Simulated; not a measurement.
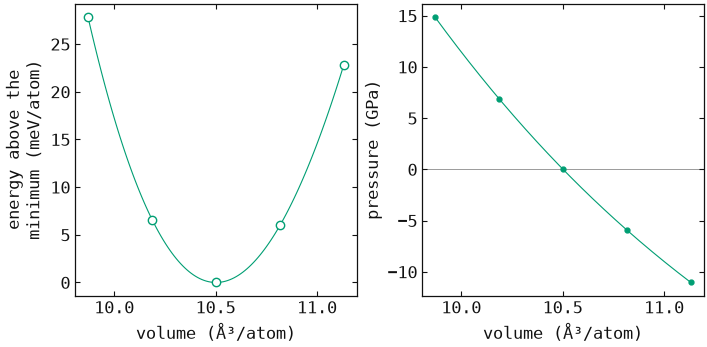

The figure shows the energy above the minimum and pressure against volume for SiC, space group F-43m (No. 216).

Structure:
```
CELL_PARAMETERS angstrom
0.00000 2.18987 2.18987
2.18987 0.00000 2.18987
2.18987 2.18987 0.00000
ATOMIC_POSITIONS crystal
Si 0.00000 0.00000 0.00000
C 0.25000 0.25000 0.25000
```

Method: third-order Birch-Murnaghan fit to density functional energies at scaled volumes of the given relaxed cell, shape and atoms relaxed at each volume (as far as symmetry leaves them free); energies count from the fitted minimum; plane waves with PAW datasets, Γ-centred k mesh. Level: PBE, no spin polarisation.

```
       setting     value
   wave cutoff    420 eV
        k mesh  10×10×10
   occupations  Gaussian
smearing width   0.02 eV
```

Tabulate the plotted points.

| volume (Å³/atom) | energy above the minimum (meV/atom) | pressure (GPa) |
| --- | --- | --- |
| 9.871 | 27.8 | 14.85 |
| 10.187 | 6.6 | 6.88 |
| 10.502 | 0.0 | 0.00 |
| 10.817 | 6.0 | −5.93 |
| 11.132 | 22.8 | −11.04 |

Run times: 5 of the runs behind this (inputs of 2 atoms) needed 0.68 to 7.8 s of wall time each (median 0.78 s), on 1 to 2 threads of Intel Xeon 6975P-C (Granite Rapids) or Intel Xeon Platinum 8259CL (Skylake/Cascade Lake). The hosts were shared, and the program was a development build.
